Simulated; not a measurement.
# Ga$_{3}$Sb: single-point calculation

Ga$_{3}$Sb (I4/mmm, 4 atoms in the cell), computed with DFT PBEsol+D3(BJ), scalar-relativistic, plane waves, PAW, no spin polarisation.

The structure derives from a Materials Project entry. It belongs to a series of runs on one base structure; here: the database's cell and atoms.

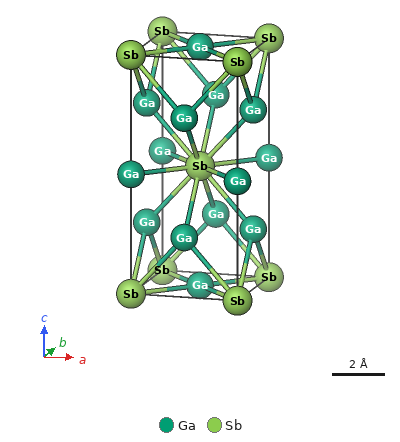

**Figure 1.** The input geometry (ball-and-stick view of the cell 2 times as large as that of the calculation, set on its symmetry axes, seen slightly off an axis).

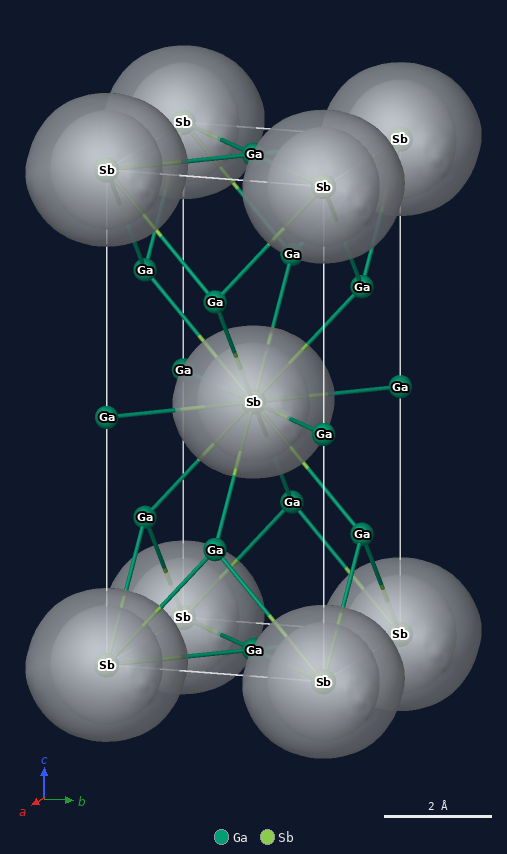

**Figure 2.** Isosurface of the electron localisation function at 0.4 (grey), seen slightly off an axis. Core shells and regions of very low density are left out. Sticks mark near contacts. The outline is the cell set on symmetry axes. Along the contacts the grid gives the following. Ga–Sb (3.05 Å): the ELF is about 0.45 at the midpoint, which marks nearly free electrons, as in a simple metal. Ga–Sb (3.21 Å): the ELF is about 0.35 at the midpoint, as expected for metallic bonding. The fields are those of the smooth PAW valence density.

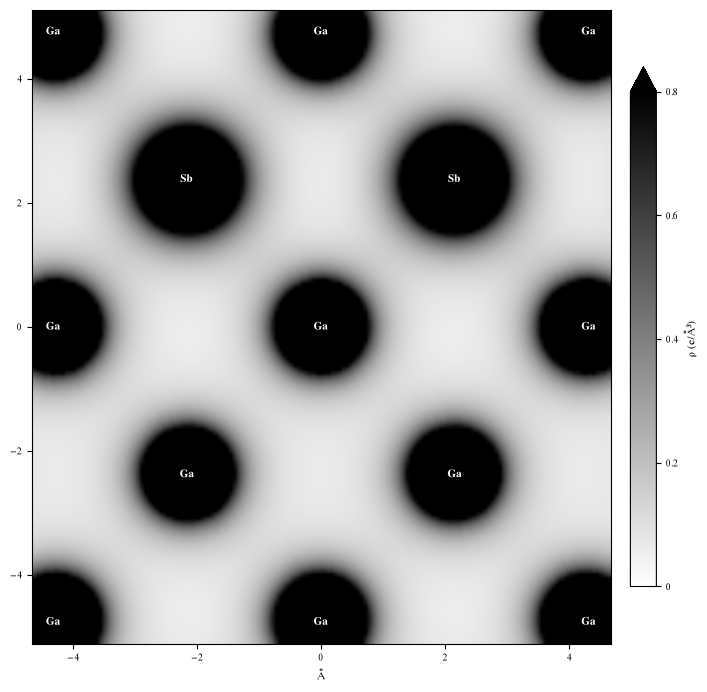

**Figure 3.** Valence pseudo-density on the (010) plane of the conventional cell. The section cuts through Ga and Sb sites. Ga–Sb (3.21 Å): ρ is about 0.16 e/Å³ halfway. Away from the nuclei the density in this plane falls to 0.06 e/Å³ at its lowest.

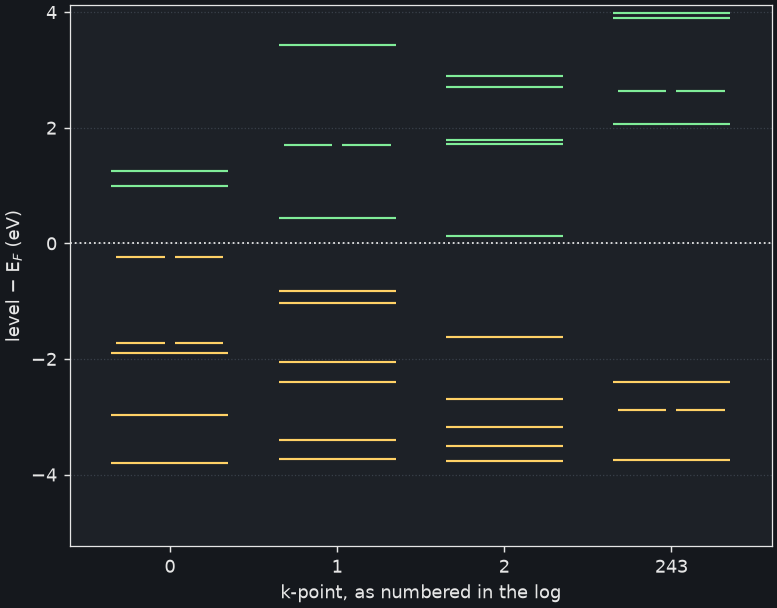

**Figure 4.** Kohn–Sham levels near the Fermi level (dotted) at the few k-points that the log prints; levels within 0.02 eV of each other stand side by side. The system is metallic on the full mesh.

These pictures come from the run below.

Input:
```yaml
crystal:
  lattice:
    - [-2.158799, 2.158799, 4.760484]
    - [2.158799, -2.158799, 4.760484]
    - [2.158799, 2.158799, -4.760484]
  atoms:
    - { symbol: Ga, position: [0.75, 0.25, 0.5] }
    - { symbol: Ga, position: [0.25, 0.75, 0.5] }
    - { symbol: Ga, position: [0.5, 0.5, 0.0] }
    - { symbol: Sb, position: [0.0, 0.0, 0.0] }
basis:
  ecutwfc: 420
kpoints:
  mp_grid: { grid: [14, 14, 14] }
hamiltonian:
  xc: pbesol
  dispersion: d3bj
scf:
  occupations: { method: gaussian, width: 0.1 }
output:
  forces: true
  stress: true
  eigenvalues: true
  populations: true
  write_density: true
  write_potential: true
  elf: true
  volumetric_format: npy
```

Launch command:
```bash
dft run input.yaml --threads 1 --pin off --max-ram 2560MiB --backend cpu --events-out ev --progress --plain --runs-dir out
```

Log:
```
Engine: dft, x86_64-unknown-linux-gnu
Pseudopotentials: kind: paw
Pseudopotential: Ga, paw, valence charge 13, recommended cutoff 420 eV (normal), Ga.paw
Pseudopotential: Sb, paw, valence charge 15, recommended cutoff 420 eV (normal), Sb.paw
Functional definition: PBEsol
  exchange = pbesol_x
  correlation = pbesol_c
Crystal: 4 atoms, lattice volume = 88.743 Å³
Basis set: ecut = 420 eV, 1743 PW (Γ), exchange–correlation on 80×80×80 points (8 copies of the dense FFT grid, shifted against one another)
Bands: 33, of which v1, the nominal top of the filled ones, is band 27 counted from 1 (26 counted from 0)
Symmetry: 16 space group operations
Space group: I4/mmm (ITA 139), of the structure as read, at distance tolerance 4.5e-5 Å
k-points: 244 of 2744
Non-local potential: Ga, projectors of the file, l = 0: 2, l = 1: 2, l = 2: 3, l = 3: 1
Non-local potential: Sb, projectors of the file, l = 0: 2, l = 1: 2, l = 2: 2, l = 3: 2
PAW form: soft (Blöchl's): semilocal exchange-correlation on the pseudo side does not see the compensation charge
PAW frozen core: Ga, regenerated for the run's functional, and the local potential with it (the file was generated under x = pbe(κ = 0.804, μ = 0.2195149727645171), c = pbe(β = 0.06672455060314922))
PAW frozen core: Sb, regenerated for the run's functional, and the local potential with it (the file was generated under x = pbe(κ = 0.804, μ = 0.2195149727645171), c = pbe(β = 0.06672455060314922))
PAW one-centre angular grid: Ga, 590 points (default); XC on 64 Gauss nodes
PAW one-centre angular grid: Sb, 590 points (default); XC on 64 Gauss nodes
Initial density: superposition of atomic densities (neutral atoms: chi_scale 0, normalization atom), corrected by the library's trained network
Initial wavefunctions: pseudopotential atomic-orbital guess
Functional: x = pbesol(κ = 0.804, μ = 0.12345679012345678), c = pbesol(β = 0.046)
SCF iter   1: F=—  HF=-17638.626643 eV  |F-HF|=—  |Δ(HF+E_count)|=         —  Δρ=1.91e-3  dr2=2.87e-3  ethr=1.77e-3  ⟨swp⟩=6.6  Hψ=32681  notcnv=0  defer=12
preconditioner: auto → Kerker (q_TF=auto, 2.512 Å⁻¹)  [metal: Δε(μ)=0.021 eV  Ē_g=17.651 eV  σ=0.100 eV  W_gap=0.12  n_scr=30 (ndim 8)  ℏωp=29.0 eV  f_vac=0.000  D(μ)=1.88/eV (n_scr^D=10)]
SCF iter   2: F=—  HF=-17638.623006 eV  |F-HF|=—  |Δ(HF+E_count)|=   3.64e-3  Δρ=1.15e-3  dr2=9.34e-4  ethr=5.31e-6  ⟨swp⟩=2.0  Hψ=15201  notcnv=0  defer=16
SCF iter   3: F=—  HF=-17638.622723 eV  |F-HF|=—  |Δ(HF+E_count)|=   2.82e-4  Δρ=5.06e-4  dr2=2.74e-4  ethr=1.73e-6  ⟨swp⟩=2.2  Hψ=13405  notcnv=0  defer=16
SCF iter   4: F=—  HF=-17638.622636 eV  |F-HF|=—  |Δ(HF+E_count)|=   8.75e-5  Δρ=1.67e-4  dr2=2.49e-5  ethr=5.07e-7  ⟨swp⟩=2.2  Hψ=14158  notcnv=0  defer=16
SCF iter   5: F=—  HF=-17638.622631 eV  |F-HF|=—  |Δ(HF+E_count)|=   4.34e-6  Δρ=4.53e-5  dr2=1.94e-6  ethr=4.62e-8  ⟨swp⟩=2.0  Hψ=14318  notcnv=0  defer=16
SCF iter   6: F=—  HF=-17638.622631 eV  |F-HF|=—  |Δ(HF+E_count)|=   7.31e-7  Δρ=3.23e-5  dr2=5.11e-7  ethr=3.59e-9  ⟨swp⟩=2.0  Hψ=14360  notcnv=0  defer=16
SCF iter   7: F=—  HF=-17638.622630 eV  |F-HF|=—  |Δ(HF+E_count)|=   3.28e-7  Δρ=1.52e-5  dr2=1.19e-7  ethr=9.45e-10  ⟨swp⟩=2.0  Hψ=13605  notcnv=0  defer=16
SCF iter   8: F=-17638.622630 eV  HF=-17638.622630 eV  |F-HF|=6.91e-11  |Δ(HF+E_count)|=   7.61e-8  Δρ=2.46e-6  dr2=5.10e-9  ethr=1.85e-10  ⟨swp⟩=11.3  Hψ=59037  notcnv=0
SCF 1 converged in 8 iterations: F = -17638.622630 eV  dr2 = 5.10e-9
  greatest PAW one-centre occupation: 0.996 electrons in one spin orbital (limit 2), on the Sb atom at site 3 (counted from 0), in its partial waves of l = 2
SCF converged after 8 iterations
Free energy (F): -17638.622630 eV
Harris-Foulkes:  -17638.622630 eV  (|F-HF|=6.91e-11)
Internal energy: -17638.613218 eV  (E = F + TS)
E sigma→0 (E₀):  -17638.617924 eV
Entropy (-TS):   -0.009413 eV (-2.353 meV/atom)
Fermi energy:    9.359784 eV
--- Per-component energies (eV) ---
  E_band       = -290.866535
  E_kinetic    = 548.961391
  E_local      = -6980.339992  (includes V_loc(G=0)·N_el)
  E_nonlocal   = 1632.197693
  E_hartree    = 3242.326733
  E_xc         = -343.394615
  E_vxc        = -270.433071  (∫ρ·V_xc dr)
  E_paw        = -10335.250367  (= ΣΔE_a)
  E_vpaw       = -1705.907405  (= ΣTr[D̂ρ^β])
  E_aug_tail   = -0.000330  (compensation charges beyond the density's cutoff)
  E_ewald      = -5404.715273
  E_disp       = -1.319248  (pairwise vdW)
  E_core_change = 2.920790  (= ΣΔE_core)
  E_smearing   = -0.009413  (= −TS)
  E_closure    = -0.000000  (closes the sum)
  Σ components = -17638.622630   (vs F -17638.622630, Δ=0.00e0)
--- Forces (eV/Å), atoms counted from 1 ---
  atom   1  Ga    -0.00000000     0.00000000     0.00000000
  atom   2  Ga     0.00000000     0.00000000     0.00000000
  atom   3  Ga    -0.00000000     0.00000000     0.00000000
  atom   4  Sb    -0.00000000     0.00000000     0.00000000
  max |Σ_I F_I| component: 8.67e-18 eV/Å
--- Stress (GPa, compression-positive) ---
       -5.780002       0.000000       0.000000
        0.000000      -5.780002       0.000000
       -0.000000      -0.000000      -6.263135
  P = ⅓ Tr σ = -5.9410 GPa (-59.410 kbar)
--- Band table (eV; the first three rows and the last of 244) ---
  k-point 0: bands = ["-19.6213", "-19.6142", "-19.6142", "-19.6044", "-19.6038", "-5.5168", "-5.4669", "-5.4557", "-5.4153", "-5.4153", "-5.4066", "-5.4066", "-5.3791", "-5.3707", "-5.3628", "-5.3263", "-5.3036", "-5.3036", "-5.2943", "-5.2298", "-2.1396", "3.9726", "5.5514", "6.3842", "7.4609", "7.6275", "7.6275", "9.1181", "9.1181", "10.3522", "10.6156", "13.8352", "13.8352"]
  k-point 1: bands = ["-19.6211", "-19.6143", "-19.6142", "-19.6044", "-19.6035", "-5.5110", "-5.4634", "-5.4518", "-5.4188", "-5.4127", "-5.4064", "-5.4061", "-5.3768", "-5.3704", "-5.3610", "-5.3290", "-5.3082", "-5.3040", "-5.2974", "-5.2369", "-2.0640", "3.9249", "5.6307", "5.9655", "6.9530", "7.3054", "8.3222", "8.5345", "9.7959", "11.0608", "11.0696", "12.7854", "13.9291"]
  k-point 2: bands = ["-19.6207", "-19.6144", "-19.6144", "-19.6047", "-19.6025", "-5.4976", "-5.4522", "-5.4419", "-5.4268", "-5.4064", "-5.4062", "-5.4040", "-5.3703", "-5.3694", "-5.3565", "-5.3369", "-5.3204", "-5.3075", "-5.3058", "-5.2534", "-1.8382", "3.7231", "5.5897", "5.8501", "6.1772", "6.6598", "7.7446", "9.4821", "11.0777", "11.1485", "12.0612", "12.2612", "14.2130"]
  k-point 243: bands = ["-19.6211", "-19.6141", "-19.6141", "-19.6043", "-19.6039", "-5.5110", "-5.4947", "-5.4763", "-5.4763", "-5.4339", "-5.4183", "-5.3765", "-5.3509", "-5.3411", "-5.3411", "-5.3008", "-5.3008", "-5.2969", "-5.2892", "-5.2298", "-1.2257", "0.6574", "5.6091", "6.4816", "6.4816", "6.9613", "11.4261", "11.9997", "11.9997", "13.2552", "13.3515", "13.7035", "15.1396"]
--- Löwdin populations: 4 sites ---
  site symbol       q [e]
     0     Ga     13.0993
     1     Ga     13.0993
     2     Ga     13.1604
     3     Sb     14.5302
  spilling = 0.002051 (of n_electrons = 54.000000)
```

File populations.tsv:
```
# site	symbol	l	j	q
# orbitals = lowdin
# n_electrons = 54.000000
# spilling = 0.002051
0	Ga	0_4S	-	1.502016
0	Ga	1_4P	-	1.604783
0	Ga	2_3D	-	9.992504
1	Ga	0_4S	-	1.502016
1	Ga	1_4P	-	1.604783
1	Ga	2_3D	-	9.992504
2	Ga	0_4S	-	1.499817
2	Ga	1_4P	-	1.668119
2	Ga	2_3D	-	9.992511
3	Sb	0_5S	-	1.661556
3	Sb	1_5P	-	2.873515
3	Sb	2_4D	-	9.995130
```

Summary:

| quantity | value |
| --- | --- |
| outcome | converged |
| space group (tolerance 0.01 Å) | I4/mmm (139) |
| electrons treated | 54 |
| free energy | −17638.6226 eV |
| Fermi energy | 9.360 eV |
| gap on the k-point mesh | none (metallic) |
| pressure | −5.94 GPa |
| largest force (length of the vector) | under 0.001 eV/Å |
| hardware | 1 thread of Intel Xeon (Granite Rapids), 192 GiB of memory available, shared host |
| wall time | 25 s |
| peak memory | 0.78 GiB |

Notes:

The cell is under a tension of 5.9 GPa at this level, so it is not at its volume of zero pressure.
